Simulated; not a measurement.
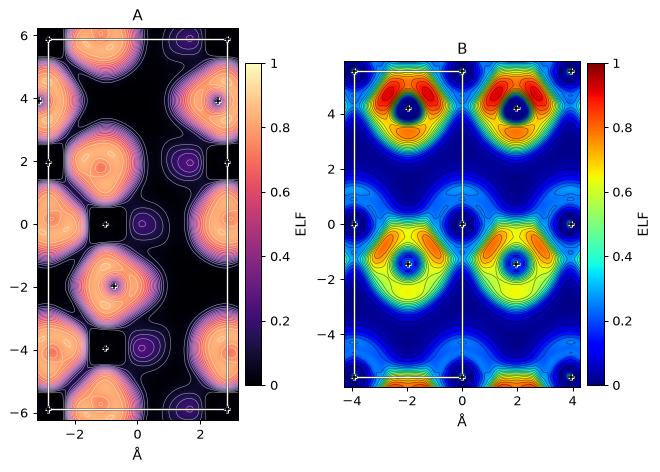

The electron localisation function of 2 systems, each on a plane through atoms (crosses mark nuclei in the plane).

All numbers below come from an electronic-structure code, DFT, r2SCAN, plane waves, PAW.

System 1: Ga2AsP, the (010) plane of the conventional cell. Space group P-4m2; started from the ordered alloy on zincblende lattice prototype, which need not be the ambient phase.

```cif
data_structure
_symmetry_space_group_name_H-M 'P 1'
_symmetry_Int_Tables_number 1
_cell_length_a 3.9321
_cell_length_b 3.9321
_cell_length_c 11.1039
_cell_angle_alpha 90.000
_cell_angle_beta 90.000
_cell_angle_gamma 90.000
_cell_volume 171.68
loop_
_atom_site_label
_atom_site_type_symbol
_atom_site_fract_x
_atom_site_fract_y
_atom_site_fract_z
_atom_site_occupancy
P1 P 0.50000 0.00000 0.12071 1
Ga1 Ga 0.50000 0.50000 0.00000 1
P2 P 0.00000 0.50000 0.87929 1
Ga2 Ga 0.00000 0.00000 0.75873 1
As1 As 0.50000 0.00000 0.62927 1
Ga3 Ga 0.50000 0.50000 0.50000 1
As2 As 0.00000 0.50000 0.37073 1
Ga4 Ga 0.00000 0.00000 0.24127 1
```

System 2: Al2O3, the (101) plane of the conventional cell. Space group C2/c; a structure from a database of computed crystals, not necessarily the ambient phase; started from the database structure prototype, which need not be the ambient phase.

### Match each panel to its system.

Panel A is system 2, Al2O3: the plane holds Al and O. Al–O (1.99 Å): the ELF peaks at about 0.85 in the valence shell of O, 0.6 Å from its nucleus, and is about 0.75 at the midpoint. Panel B is system 1, Ga2AsP: the plane holds Ga, P and As. Ga–P (2.38 Å): the ELF peaks at about 0.90 in the valence shell of P, 0.9 Å from its nucleus, and is about 0.80 at the midpoint.

Wall time of the runs: r2SCAN single point (8 atoms), 12 s; r2SCAN relaxation (10 atoms), 41 s. They ran on 4 threads of Arm Neoverse V2. Launch command: `dft run input.yaml --threads 4 --pin off --max-ram 6451MiB --backend cpu --events-out ev --progress --plain --runs-dir out`. Each time covers all that its run computed. The hosts were shared with other jobs. The program was a development build.
